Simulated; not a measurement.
System: TiAl₃, space group I4/mmm (No. 139).

Structure:
```
CELL_PARAMETERS angstrom
-3.81555 0.00000 0.00000
0.00000 -3.81555 0.00000
0.00000 0.00000 17.10799
ATOMIC_POSITIONS crystal
Ti 0.00000 0.00000 0.93750
Ti 0.50000 0.50000 0.68750
Ti 0.00000 0.00000 0.43750
Ti 0.50000 0.50000 0.18750
Al 0.00000 0.00000 0.18750
Al 0.50000 0.50000 0.93750
Al 0.00000 0.00000 0.68750
Al 0.50000 0.50000 0.43750
Al 0.50000 0.00000 0.31250
Al 0.00000 0.50000 0.06250
Al 0.50000 0.00000 0.81250
Al 0.00000 0.50000 0.56250
Al 0.00000 0.50000 0.31250
Al 0.50000 0.00000 0.06250
Al 0.00000 0.50000 0.81250
Al 0.50000 0.00000 0.56250
```

Method: rigid slide of a crystal across a plane by tilting cell vector c, one fault a cell, unrelaxed, by plane-wave density functional theory with PAW datasets, free energies less that of the undisturbed cell; scalar-relativistic. Level: PBEsol, no spin polarisation.

- wave cutoff: 420 eV
- k mesh: 12×12×3
- occupations: Gaussian
- smearing width: 0.15 eV
- k shift: (0, 0, 0) (mesh steps)
- start: relaxed
- height of the cut: 0 (fraction of cell vector c)
- slip vector: (1, 0) (multiples of cell vectors a and b)

The points at slip 0.6, 0.7, 0.8 and 0.9 follow from computed ones by symmetry.

Describe the result: the fault energy against slip. The slip takes the values 0.0, 0.1, 0.2, 0.3, 0.4, 0.5, 0.6, 0.7, 0.8, 0.9.

The highest fault energy among the points, a lower bound to the barrier to rigid slip along this vector, is 4240 mJ/m² at slip 0.5; no local minimum, hence no metastable fault, shows among the points. The spacing at cut is 2.14 Å.

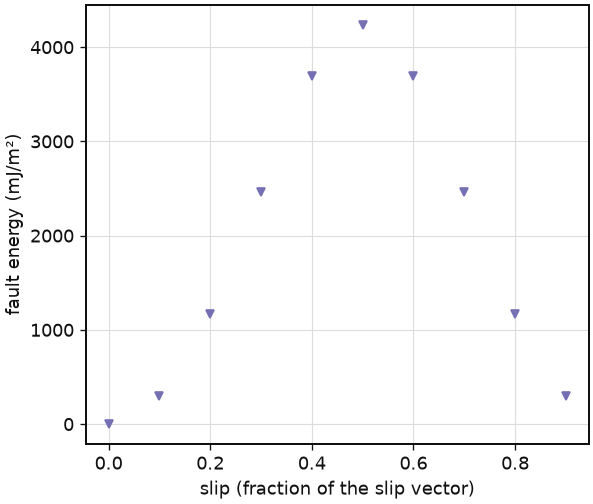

Cost: 6 of the runs behind this (PBEsol single point; inputs of 16 atoms) took 14 to 51 s of wall time each (median 37 s), on 2 threads of AMD EPYC 9R45 (Zen 5). Launch command: `dft run input.yaml --threads 2 --pin off --max-ram 5120MiB --backend cpu --events-out ev --progress --plain --runs-dir out`. The hosts were shared, so the times are rough. The program was a development build.
